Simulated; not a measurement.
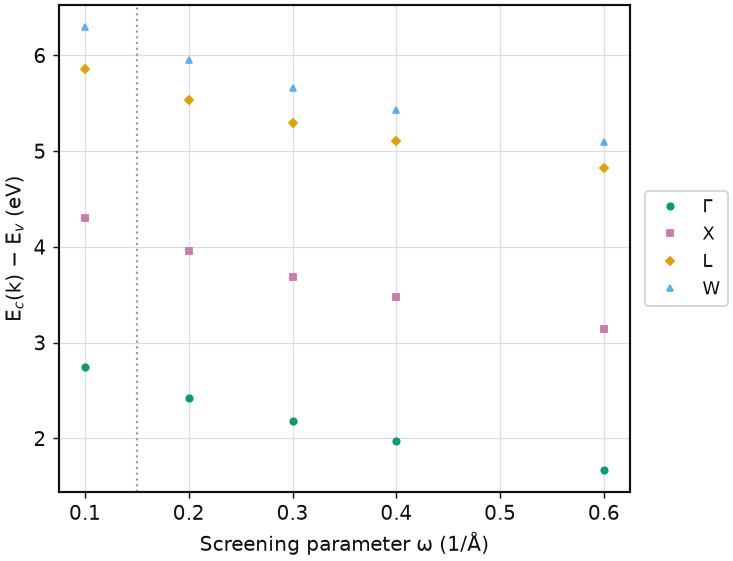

Lowest conduction level at each named k point, counted from the valence-band top at L. One run is left out (dotted line).

System: rocksalt AgCl, space group Fm-3m, 2 atoms in the primitive cell; cubic a = 5.470 Å. The screening parameter of a hybrid of HSE form with 25 % short-range exact exchange is varied; a larger ω cuts the exact exchange off at shorter range. The program; built-in PAW, no spin polarisation, no spin-orbit coupling, 4×4×4 k mesh, 420 eV cutoff, Fermi-Dirac smearing of 0.05 eV.

| screening | Γ (eV) | X (eV) | L (eV) | W (eV) |
| --- | --- | --- | --- | --- |
| ω = 0.1 Å⁻¹ | 2.74 | 4.30 | 5.85 | 6.30 |
| ω = 0.2 Å⁻¹ | 2.43 | 3.96 | 5.54 | 5.95 |
| ω = 0.3 Å⁻¹ | 2.18 | 3.69 | 5.29 | 5.66 |
| ω = 0.4 Å⁻¹ | 1.98 | 3.47 | 5.10 | 5.43 |
| ω = 0.6 Å⁻¹ | 1.67 | 3.15 | 4.83 | 5.09 |

### Estimate the values at ω = 0.15 Å⁻¹.

Fits through the other points give 2.58 eV at Γ, 4.13 eV at X, 5.69 eV at L and 6.12 eV at W (parabolas). The run itself gives 2.58, 4.12, 5.69 and 6.11 eV, within 0.01 eV of the estimates.

### Which of these conduction levels is lowest, and does that change?

The lowest is the one at Γ, over the whole range, so among these points the gap stays indirect.

The k mesh is coarse, so the values aren't converged, least of all with exact exchange. The PAW data sets were made with another functional.

Run times: 6 timed runs behind this (inputs of 2 atoms) took 6 to 6.1 s of wall time each (median 6.1 s), on 2 threads of Arm Neoverse V2. Launch command: `dft run input.yaml --threads 2 --pin off --max-ram 5632MiB --backend cpu --events-out ev --progress --plain --runs-dir out`. The hosts were shared, and the program was a development build.
